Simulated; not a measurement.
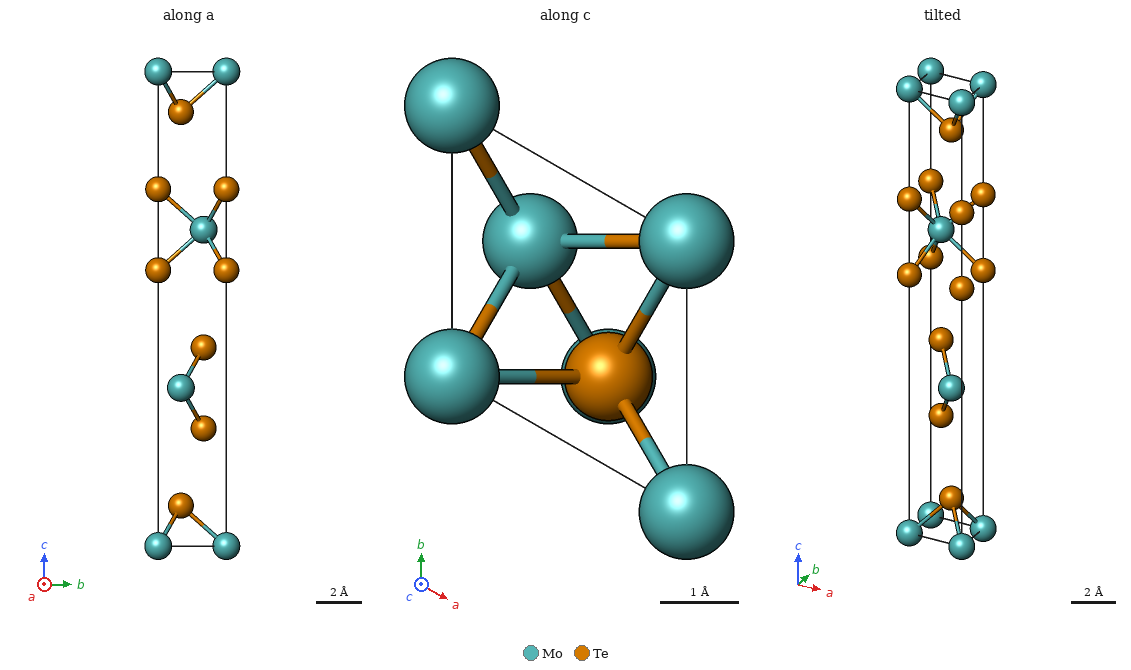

The crystal in a ball-and-stick representation, seen along the a axis, along the c axis and slightly off an axis. The edges of the conventional unit cell are marked.

Cell dimensions are a = 3.500 Å, b = 3.500 Å, c = 21.108 Å, α = 90.00°, β = 90.00°, γ = 120.00°.

Treated as bonds: Mo–Te up to 3.41 Å (cut-off distances).

> What ratio of elements does the structure have?

Te2Mo. The cell holds 6 Te, 3 Mo, counting shared atoms by their share.

> What are the crystal system and the lattice centring?

Rhombohedral (trigonal R) lattice; the crystal system is trigonal.

> Give the space group.

R3m (No. 160), with Mo on 3a, Te on 3a and Te on 3a.

> What lies around Te?

Each Te has three Mo in a trigonal pyramidal arrangement at about 2.7 Å.

> Give the coordination environment of Mo.

Six Te in a trigonal prismatic arrangement at about 2.7 Å.

> In how many dimensions do the bonds extend?

The contacts within bonding distance build Te2Mo layers parallel to (001).

Provenance: a structure listed in the Materials Project, with elements exchanged, so it need not be a known form of the compound. The geometry is the end of a relaxation with DFT PBEsol, scalar-relativistic, plane waves, PAW.

Run time: the PBEsol cell relaxation behind this (3 atoms in its input) took 3.9 min (wall time) on one thread of Intel Xeon Platinum 8259CL (Skylake/Cascade Lake), with a peak memory of 0.71 GiB. The command was `dft run input.yaml --threads 1 --pin off --max-ram 2560MiB --backend cpu --events-out ev --progress --plain --runs-dir out`. The host was shared, so the time is rough. The program was a development build.
